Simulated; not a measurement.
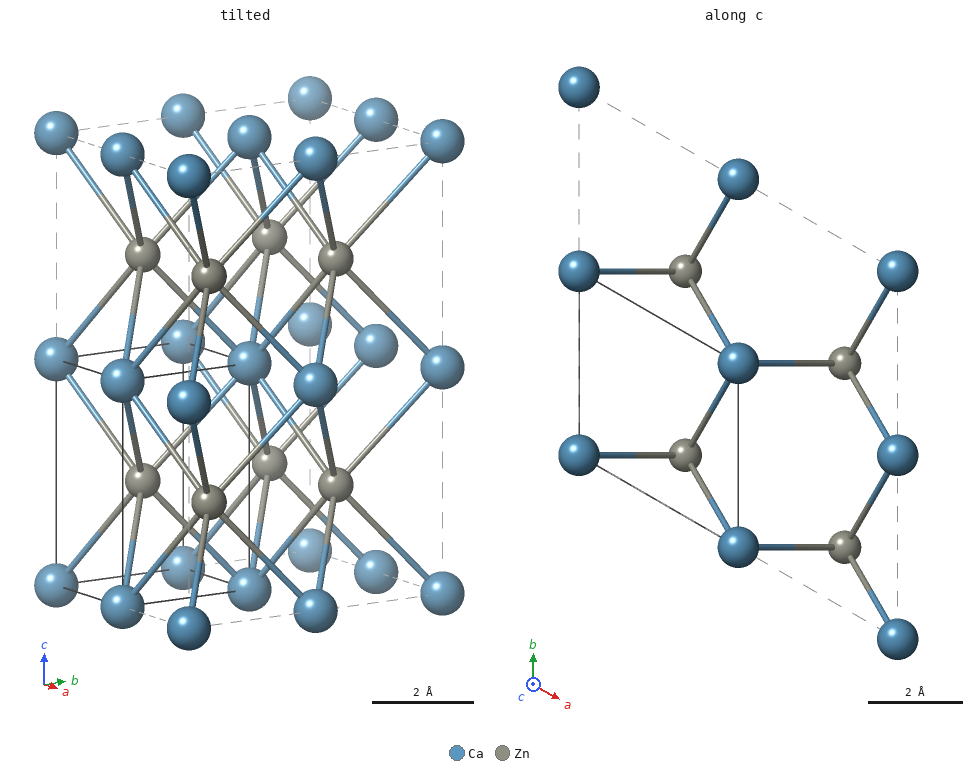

Ball-and-stick drawing of the structure, looking slightly off an axis and along the c axis. The solid frame is a single conventional unit cell within a 2×2×2 block. Cell: a = 3.918 Å, b = 3.918 Å, c = 4.547 Å, α = 90.00°, β = 90.00°, γ = 120.00°.

Its composition is CaZn. It belongs to space group P-6m2 (No. 187) and has a primitive hexagonal lattice. Its structure type: tungsten carbide (WC) type. Cell content 1 Ca, 1 Zn; Z = 1. The coordination shell of Ca holds six Zn in a distorted trigonal prismatic arrangement at about 3.2 Å. The neighbours of Zn are six Ca in a distorted trigonal prismatic arrangement at about 3.2 Å. The bonds build a three-dimensional framework.

The structure comes from a structure listed in the Materials Project. The cell was then strained or its atoms displaced on purpose. It went into a calculation with the program.

The r2SCAN single point behind this (2 atoms in its input) needed 18 s of wall time on one thread (processor not recorded). Command: `dft run input.yaml --threads 1 --pin off --max-ram 1228MiB --backend cpu --events-out ev --progress --plain --runs-dir out`. The program was a development build.
